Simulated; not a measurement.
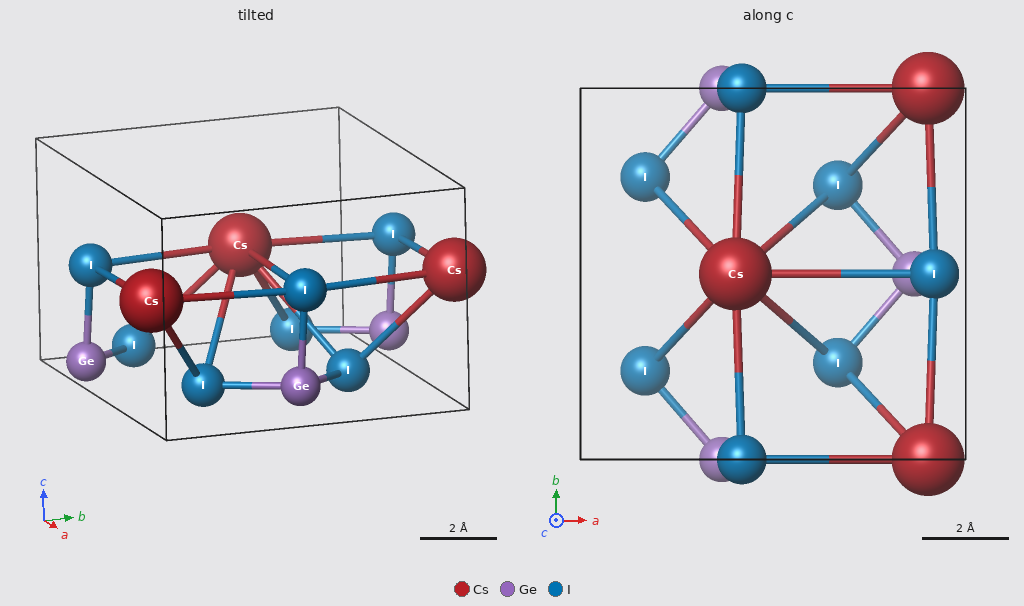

Shown here is a ball-and-stick view of the crystal, taken slightly off an axis and along the c axis. One conventional unit cell is framed, with atoms on its boundary repeated.

CsGeI₃, space group Cm (No. 8), a = 9.033 Å, b = 8.690 Å, c = 6.034 Å, α = 90.00°, β = 93.20°, γ = 90.00°. It goes back to a structure listed in the Materials Project. The cell was then strained or its atoms displaced on purpose. It was run through an electronic-structure code as a DFT input.

This one geometry was computed with an electronic-structure code (DFT, plane waves, PAW) at three levels of theory: HSE06, r2SCAN and PBE. It was relaxed with r2SCAN and then strained.

### How does the band gap change with the level of theory?

PBE: a gap of 1.25 eV, direct; r2SCAN: a gap of 1.43 eV, direct; HSE06: a gap of 1.83 eV, direct.

### Collect the results in a table.

| level | cutoff (eV) | k-mesh of the run's cell | gap (eV) | pressure (GPa) |
| --- | --- | --- | --- | --- |
| HSE06 | 420 | 2×2×2 | 1.83 | 0.6 |
| r2SCAN | 500 | 4×4×4 | 1.43 | -0.4 |
| PBE | 420 | 4×4×4 | 1.25 | 0.2 |

Gaps are taken on the k-mesh, the band path or extra points of each run.

Wall-clock times with 5 atoms in the input: PBE single point, 9 s; r2SCAN single point, 17 s; HSE06 single point, 96 s. They ran on 4 threads of Arm Neoverse V1. Each time covers all that its run computed. The hosts were shared, and the program was a development build.
